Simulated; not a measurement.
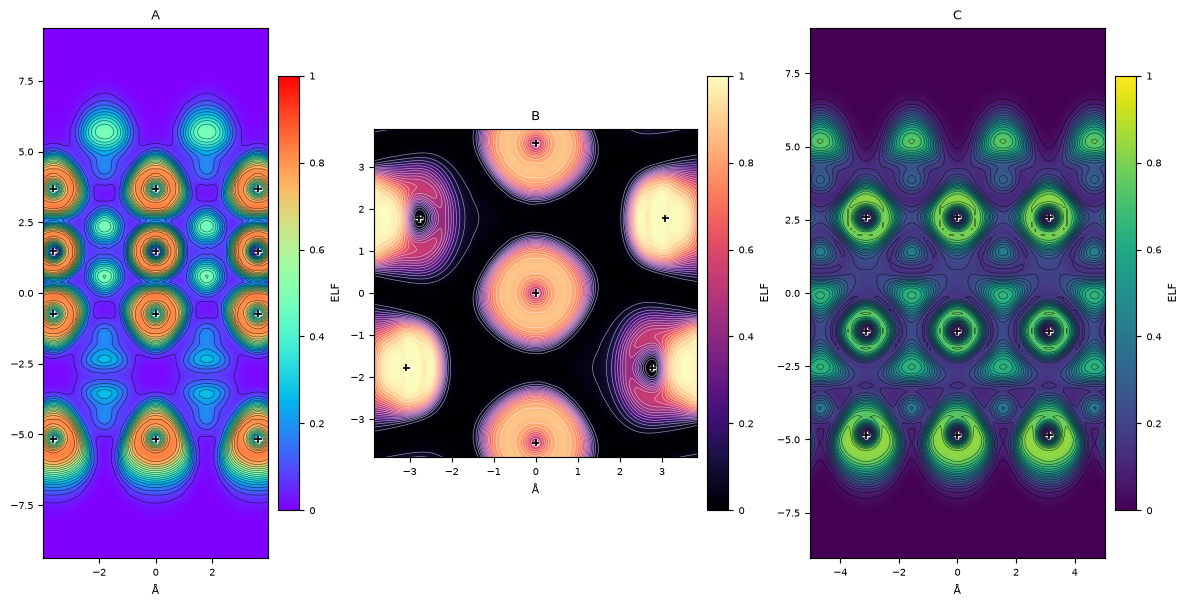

The electron localisation function of 3 systems, each on a plane through atoms (crosses mark nuclei in the plane).

Method: DFT PBE, scalar-relativistic, plane waves, PAW.

System 1: ZrO2 (slab), the (010) plane of the calculation cell, a cut from vacuum to vacuum. Not relaxed (largest force component 0.9 eV/Å).

```cif
data_structure
_symmetry_space_group_name_H-M 'P 1'
_symmetry_Int_Tables_number 1
_cell_length_a 3.6174
_cell_length_b 3.6174
_cell_length_c 25.3376
_cell_angle_alpha 90.000
_cell_angle_beta 90.000
_cell_angle_gamma 120.000
_cell_volume 287.14
loop_
_atom_site_label
_atom_site_type_symbol
_atom_site_fract_x
_atom_site_fract_y
_atom_site_fract_z
_atom_site_occupancy
O1 O 0.00000 0.00000 0.29600 1
Zr1 Zr 0.66667 0.33333 0.32515 1
O2 O 0.33333 0.66667 0.35429 1
O3 O 0.66667 0.33333 0.41257 1
Zr2 Zr 0.33333 0.66667 0.44172 1
O4 O 0.00000 0.00000 0.47086 1
O5 O 0.33333 0.66667 0.52914 1
Zr3 Zr 0.00000 0.00000 0.55828 1
O6 O 0.66667 0.33333 0.58743 1
O7 O 0.00000 0.00000 0.64571 1
Zr4 Zr 0.66667 0.33333 0.67485 1
O8 O 0.33333 0.66667 0.70400 1
```

System 2: KHCO2, the (100) plane of the conventional cell. Space group Cmcm; a structure from a database of computed crystals, not necessarily the ambient phase; started from the database_63 prototype, which need not be the ambient phase.

```cif
data_structure
_symmetry_space_group_name_H-M 'P 1'
_symmetry_Int_Tables_number 1
_cell_length_a 5.9596
_cell_length_b 6.9739
_cell_length_c 7.1152
_cell_angle_alpha 90.000
_cell_angle_beta 90.000
_cell_angle_gamma 90.000
_cell_volume 295.72
loop_
_atom_site_label
_atom_site_type_symbol
_atom_site_fract_x
_atom_site_fract_y
_atom_site_fract_z
_atom_site_occupancy
K1 K 0.00000 0.00000 0.50000 1
K2 K 0.50000 0.50000 0.50000 1
K3 K 0.00000 0.00000 0.00000 1
K4 K 0.50000 0.50000 0.00000 1
H1 H 0.00000 0.55820 0.25000 1
H2 H 0.50000 0.05820 0.25000 1
H3 H 0.00000 0.44180 0.75000 1
H4 H 0.50000 0.94180 0.75000 1
C1 C 0.00000 0.39818 0.25000 1
C2 C 0.50000 0.89818 0.25000 1
C3 C 0.00000 0.60182 0.75000 1
C4 C 0.50000 0.10182 0.75000 1
O1 O 0.31069 0.81534 0.25000 1
O2 O 0.81069 0.31534 0.25000 1
O3 O 0.31069 0.18466 0.75000 1
O4 O 0.81069 0.68466 0.75000 1
O5 O 0.18931 0.68466 0.75000 1
O6 O 0.68931 0.18466 0.75000 1
O7 O 0.18931 0.31534 0.25000 1
O8 O 0.68931 0.81534 0.25000 1
```

System 3: Ta4N5 (slab), the (100) plane of the calculation cell, a cut from vacuum to vacuum. Computed without spin polarisation.

```
CELL_PARAMETERS angstrom
3.12348 0.00000 0.00000
-1.56174 2.70501 0.00000
0.00000 0.00000 25.20125
ATOMIC_POSITIONS crystal
N 0.66667 0.33333 0.30763
Ta 0.00000 0.00000 0.34363
N 0.33333 0.66667 0.39731
Ta 0.66667 0.33333 0.44849
N 0.00000 0.00000 0.50000
Ta 0.33333 0.66667 0.55151
N 0.66667 0.33333 0.60269
Ta 0.00000 0.00000 0.65637
N 0.33333 0.66667 0.69237
```

Q: Match each panel to its system.

A: Panel A is system 1, ZrO2: the plane holds O and Zr. Zr–O (2.22 Å): the ELF peaks at about 0.85 in the valence shell of O, 0.6 Å from its nucleus, and drops to about 0.15 between the two atoms (no localised pair shows between them). Panel B is system 2, KHCO2: the plane holds K, H and C. Panel C is system 3, Ta4N5: the plane holds N and Ta. Ta–Ta (3.12 Å): the ELF is about 0.20 at the midpoint; no shared electron pair shows on this line.

Wall time of the runs: PBE single point (12 atoms), 25 s on one thread of Intel Xeon Platinum 8488C (Sapphire Rapids); PBE cell relaxation (10 atoms), 94 s on one thread of Arm Neoverse V1; PBE relaxation (9 atoms), 2.1 min on one thread of Arm Neoverse V1. Launch command: `dft run input.yaml --threads 1 --pin off --max-ram 2560MiB --backend cpu --events-out ev --progress --plain --runs-dir out`. Each time covers all that its run computed. The hosts were shared, and the program was a development build.
